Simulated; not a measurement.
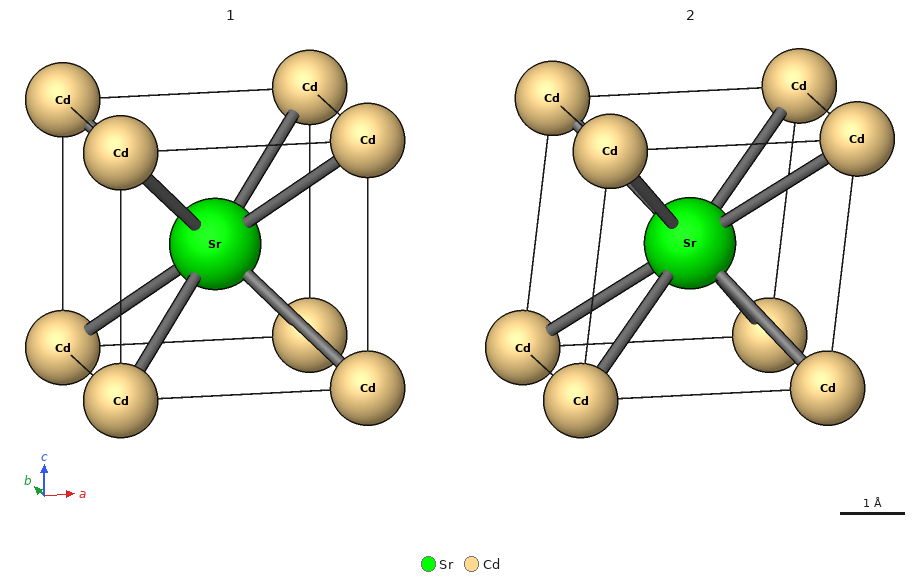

Two geometries of solid SrCd (set up in Pm-3m): one is the relaxed structure, the other was perturbed away from it. Style: ball-and-stick. Shown: the cell of the calculation, slightly off an axis.

The calculation used DFT PBEsol, scalar-relativistic, plane waves, PAW. (plane-wave cutoff 420 eV; k-point mesh 14 × 14 × 14; occupations gaussian; smearing width 0.1 eV; no spin polarisation)

Question: Which one is perturbed?

Answer: Structure 2 is the perturbed one. Shear of c along a, +12.0 %, is applied. Symmetry leaves the atoms no freedom, so this is a single point. The energy rises by 32.9 meV per atom. Pressure: 0.0 GPa before, 0.3 GPa after. The principal stresses (compression positive) are 3.0 GPa along [1 0 −1], 0.6 GPa along b, −2.6 GPa along [1 0 1]. All forces vanish by symmetry. Among the bonded contacts that change: Cd–Sr 3.447 → 3.314 to 3.590 Å. The space group (tolerance 0.01 Å) goes from Pm-3m (No. 221) to P2/m (No. 10).

Run times: of two of the runs behind this (PBEsol single point; inputs of 2 atoms), the shorter took 1.9 s of wall time and the longer 26 s, on one thread of AMD EPYC 9R45 (Zen 5) or Intel Xeon Platinum 8488C (Sapphire Rapids). The hosts were shared with other jobs. The program was a development build.
